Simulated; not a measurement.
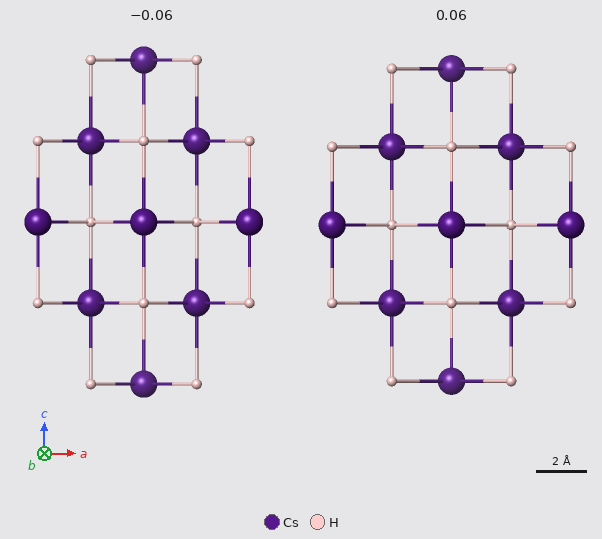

Solid CsH (set up in Fm-3m), under biaxial strain in the a–b plane (c relaxed, atoms fixed by symmetry), with energies (extrapolated to zero smearing) counted from the relaxed crystal, which is the row at zero; the cubic crystal is set up in a tetragonal cell with a = a(cubic)/√2 and c = a(cubic). The picture shows the first and the last member. Style: ball-and-stick. Shown: the cell of the calculation, along the b axis.

Computed with an electronic-structure code: DFT PBE, scalar-relativistic, plane waves, PAW. Set-up: plane-wave cutoff 420 eV; k-point mesh 6 × 6 × 4; occupations gaussian; smearing width 0.02 eV; no spin polarisation; force threshold 0.008 eV/Å.

| strain | energy (meV/atom) | a (Å) | c (Å) | band gap (eV) |
| --- | --- | --- | --- | --- |
| −0.06 | 21.76 | 4.276 | 6.549 | 2.20 |
| −0.04 | 9.01 | 4.367 | 6.514 | 2.27 |
| −0.02 | ? | ? | ? | ? |
| 0.0 | 0.00 | 4.549 | 6.433 | 2.36 |
| 0.02 | 1.72 | 4.640 | 6.396 | 2.39 |
| 0.04 | 6.53 | 4.731 | 6.355 | 2.40 |
| 0.06 | 13.76 | 4.822 | 6.314 | 2.41 |

Question: Estimate the missing row from the others, and compare with the calculation.

Answer: A parabola through three neighbouring rows (−0.06, −0.04, 0.0) gives, with Lagrange weights, (−0.3333)(21.76) + (1.0000)(9.01) + (0.3333)(0.00) = 1.76 meV/atom. The calculation gives 2.12 meV/atom (a = 4.458 Å, c = 6.476 Å). The estimate is 0.36 meV/atom too low. For the gap a parabola through the rows −0.06, −0.04, 0.0 gives 2.32 eV, and the calculation 2.32 eV (semilocal gaps, lower than measured ones as a rule). From the first member to the last: Cs–H 3.024 → 3.409 Å, Cs–H 3.274 → 3.157 Å.

The whole series:

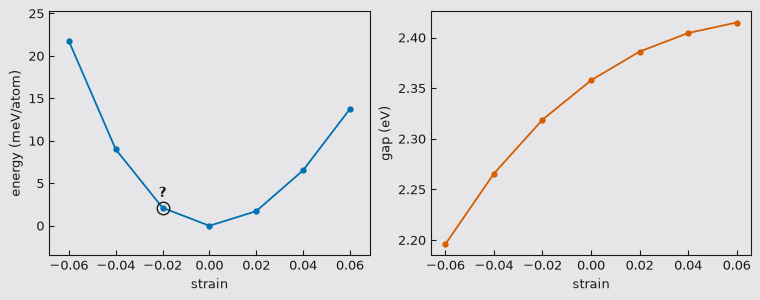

Wall time of the runs with 4 atoms in the input, where recorded: PBE single point, 3.4 s; PBE cell relaxation (6 runs), 13 to 18 s each. They ran on one thread (processor not recorded). This isn't a like-for-like benchmark. The program was a development build.
